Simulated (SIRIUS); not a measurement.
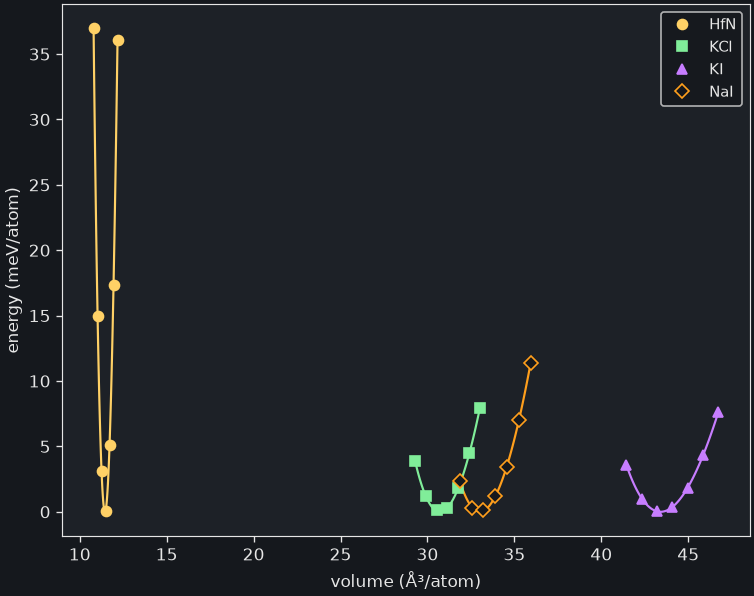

The plot gives the computed energy against volume, with one curve for each compound, for HfN, KCl, KI and NaI (all in space group Fm-3m (No. 225)).

Computed with SIRIUS 7.12.0: all-electron LAPW DFT, no spin polarisation; energies at scaled volumes of the given cell, shape and fractions fixed, counted from the fit's minimum, third-order Birch-Murnaghan fit. Level: WC.

- occupations: Fermi–Dirac
- smearing width: 0.05 eV
- potentials: all electron FP LAPW

Settings that differ: HfN: k mesh 10×10×10; KCl: k mesh 7×7×7; KI: k mesh 7×7×7; NaI: k mesh 7×7×7.

> Order the curves by fitted equilibrium volume, smallest first.

HfN 11.449, KCl 30.713, NaI 33.020, KI 43.409 Å³/atom.

Run times: 4 timed runs behind this (WC equation of state; inputs of 2 atoms) took 4 to 13 min of wall time each, on one thread of Arm Neoverse V1 or Arm Neoverse V2. The hosts were shared with other jobs, which can slow a run.
